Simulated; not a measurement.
Bi2Te3 and related structures: several calculations on one system

## 1. Relaxation

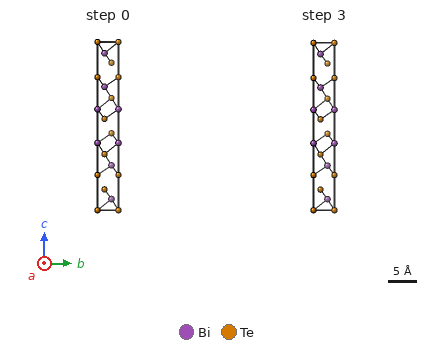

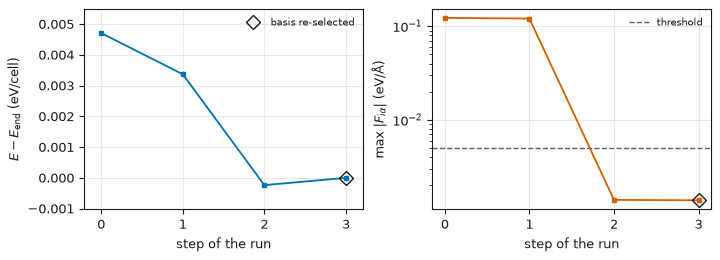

First and last geometry of a relaxation of solid Bi₂Te₃ (set up in R-3m), with the history of the run. The picture is a ball-and-stick view of the conventional cell (3 times the calculation's cell), seen along the a axis. Lengths and directions refer to the drawn axes.

All numbers below come from DFT PBEsol, scalar-relativistic, plane waves, PAW.

Input
```yaml
crystal:
  lattice:
    - [2.1930005584, 1.2661294627, 10.16567]
    - [-2.1930005584, 1.2661294627, 10.16567]
    - [0.0, -2.5322589254, 10.16567]
  atoms:
    - { symbol: Bi, position: [0.4, 0.4, 0.4] }
    - { symbol: Bi, position: [0.6, 0.6, 0.6] }
    - { symbol: Te, position: [0.0, 0.0, 0.0] }
    - { symbol: Te, position: [0.2095, 0.2095, 0.2095] }
    - { symbol: Te, position: [0.7905, 0.7905, 0.7905] }
basis:
  ecutwfc: 420
kpoints:
  mp_grid: { grid: [12, 12, 12] }
hamiltonian:
  xc: pbesol
scf:
  occupations: { method: gaussian, width: 0.01 }
output:
  forces: true
  stress: true
  eigenvalues: true
  write_density: true
  write_potential: true
  elf: true
  volumetric_format: npy
relax:
  adjacent_minimum: "off"
  f_tol: 0.005
  max_steps: 80
  cell: { stress_tol: 0.05 }
```

Launched with:
```bash
dft run input.yaml --threads 1 --pin off --max-ram 2560MiB --backend cpu --events-out ev --progress --plain --runs-dir out
```

Q: Did the run converge, and what did it change?

A: It converged. After 2 accepted moves (3 points after the start) the energy has fallen by 4.7 meV per cell of the calculation. The largest force component goes from 0.12 to 0.0014 eV/Å. Pressure: −0.60 GPa at the start and −0.01 GPa at the end. The SCF was repeated once at an unchanged geometry on a basis and grid sized afresh for the cell, which shifted the energy by 0.2 meV per cell of the calculation at most. The largest moves relative to the cell, 0.015 Å, are those of Te4 and Te5. Te5 goes along −c. Largest moves by element: Te 0.015 Å, Bi 0.005 Å. Cell: a = b 4.386 → 4.381 Å (−0.1 %), c 30.497 → 30.323 Å (−0.6 %). Volume −0.8 %. Some distances before and after: Bi1–Te5 3.074 → 3.061 Å, Bi1–Te3 3.247 → 3.235 Å. The space group stays R-3m (No. 166).

## 2. Relaxation

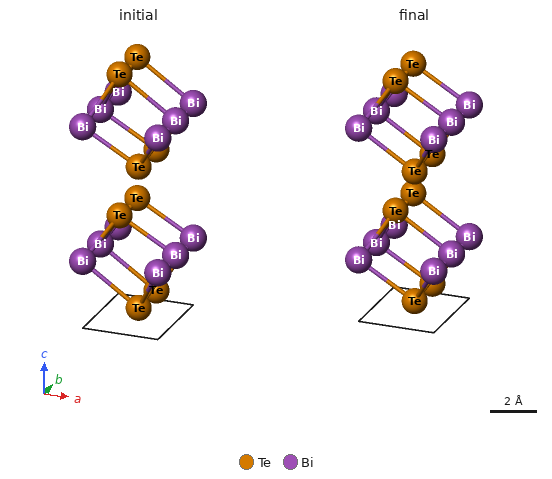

The structure of a slab of composition BiTe2 (cut from the R-3m phase) before (left) and after (right) a relaxation, at one scale.

Style: ball-and-stick. Shown: the 1 × 2 repeat of the cell, outlined in the plane, without the vacuum, slightly off an axis.

Case: (0 0 1) slab, atoms relaxed. The slab is the (0 0 1) face of Bi2Te3.

The calculation used an electronic-structure code, DFT PBEsol, scalar-relativistic, plane waves, PAW. Set-up: plane-wave cutoff 420 eV; k-point mesh 9 × 9 × 1; occupations gaussian; smearing width 0.05 eV; no spin polarisation; dipole correction; atoms relaxed in a fixed cell; force threshold 0.02 eV/Å; at most 60 steps.

**Summarise the run.**

The largest moves relative to the structure's centre, 0.30 Å, are those of Te atoms. By element the largest moves are Te 0.30 Å, Bi 0.07 Å. The cell doesn't change. Some distances before and after: Bi–Te 3.235 → 3.091 Å, Bi–Te 3.061 → 3.147 Å. Bond angles that change, for instance: Bi–Te–Bi 85.2° → 90.2°, Te–Bi–Te 85.2° → 90.2°, Bi–Te–Bi 91.4° → 88.2°. The energy falls by 0.327 eV per cell of the calculation in 4 accepted moves (5 points after the start). The largest force component goes from 1.1 to 0.0079 eV/Å. 1 step only repeated the SCF at the same geometry. Cost: 3.6 min on 1 thread of AMD EPYC 7R43 64-Core Processor (Zen 3) (shared host), peak memory 0.7 GiB.

## 3. A change

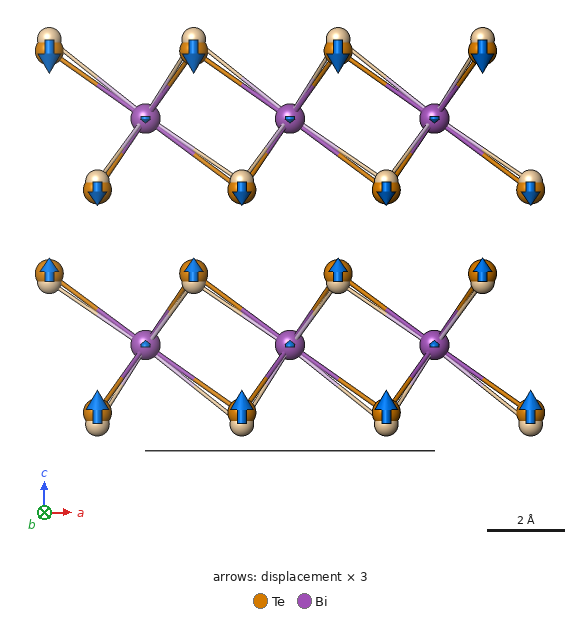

A (0 0 1) slab of Bi2Te3 as cut from the relaxed bulk, drawn pale, and a changed version of it, drawn solid. The blue arrows show how the atoms are displaced, magnified 3 times. Style: ball-and-stick. Shown: the 2 × 2 repeat of the cell, outlined in the plane, without the vacuum, along the b axis.

Method: DFT PBEsol, scalar-relativistic, plane waves, PAW. Settings: plane-wave cutoff 420 eV; occupations gaussian; no spin polarisation. The k-mesh is chosen for each cell (12×12×12, 9×9×1). Smearing widths differ between the runs.

### What was done to the structure, and with what result?

The atoms of the slab are relaxed at the bulk's in-plane cell. The slab isn't stoichiometric; relaxing it gains 0.159 J/m². The top spacing, between the Te and Bi planes, goes from 2.02 to 1.78 Å (−11.8 %), the bottom one (Te to Bi) from 2.02 to 1.78 Å (−11.8 %). The cell stays as it was. The largest moves relative to the structure's centre, 0.30 Å, are those of Te atoms. By element the largest moves are Te 0.30 Å, Bi 0.07 Å. Among the bonded contacts that change: Bi–Te 3.235 → 3.091 Å, Bi–Te 3.061 → 3.147 Å.
